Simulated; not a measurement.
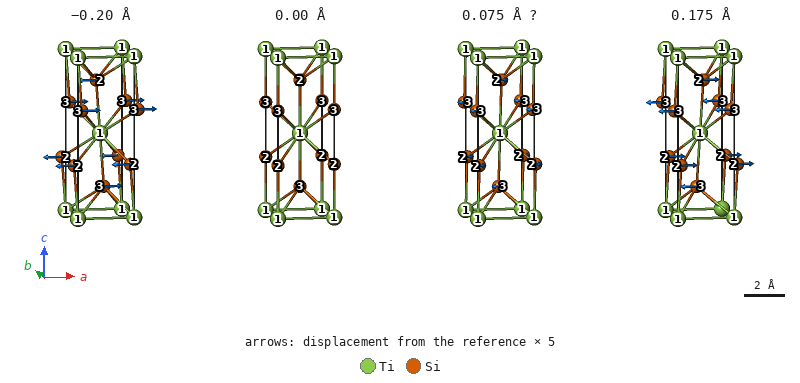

A scan of crystalline TiSi2 (Immm): a normal mode at the zone centre is frozen in with the cell fixed, the amplitude being the largest displacement of an atom. The picture is a ball-and-stick view of the conventional cell (2 times the calculation's cell), repeated 1 × 1 × 1 with one cell outlined, seen slightly off an axis. Blue arrows: displacements from the reference. Lengths and directions refer to the drawn axes.

Level of theory: DFT PBEsol, scalar-relativistic, plane waves, PAW. Settings: plane-wave cutoff 420 eV; k-point mesh 22 × 22 × 22; occupations gaussian; smearing width 0.15 eV; no spin polarisation. Energies (free energies at the smearing named) are counted from the relaxed crystal.

```csv
largest displacement (Å),ΔE (meV/cell)
−0.200,206.5
−0.100,50.9
0.000,0.0
0.025,3.2
0.050,12.7
0.075,?
0.125,79.7
0.150,115.2
0.175,157.5
```

Fill in the missing row.

Answer. A straight line between the two neighbours gives 35.0 meV/cell. A cubic through the four nearest rows (0.025, 0.050, 0.125, 0.150) gives, with Lagrange weights, (−0.3000)(3.2) + (1.0000)(12.7) + (0.5000)(79.7) + (−0.2000)(115.2) = 28.6 meV/cell. The calculation gives 28.6 meV/cell, so the cubic is right to the digits shown and the straight line 6.4 meV/cell too high, as the curve bends upwards here.

The whole profile:

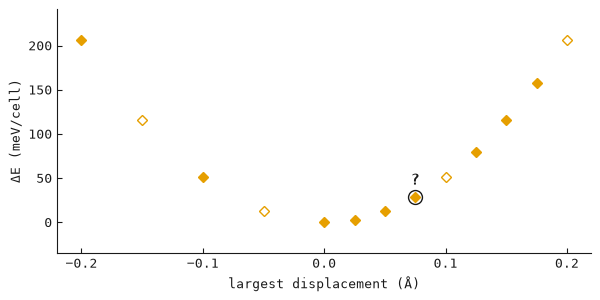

Wall-clock times, where recorded: PBEsol single point (9 runs, 3 atoms), 39 to 54 s each on 1 to 2 threads; PBEsol phonon run, 6.6 min on 2 threads. They ran on Arm Neoverse V1 or Arm Neoverse V2. The times give a sense of scale, and aren't a controlled comparison. The hosts were shared, so the times are rough. The program was a development build.
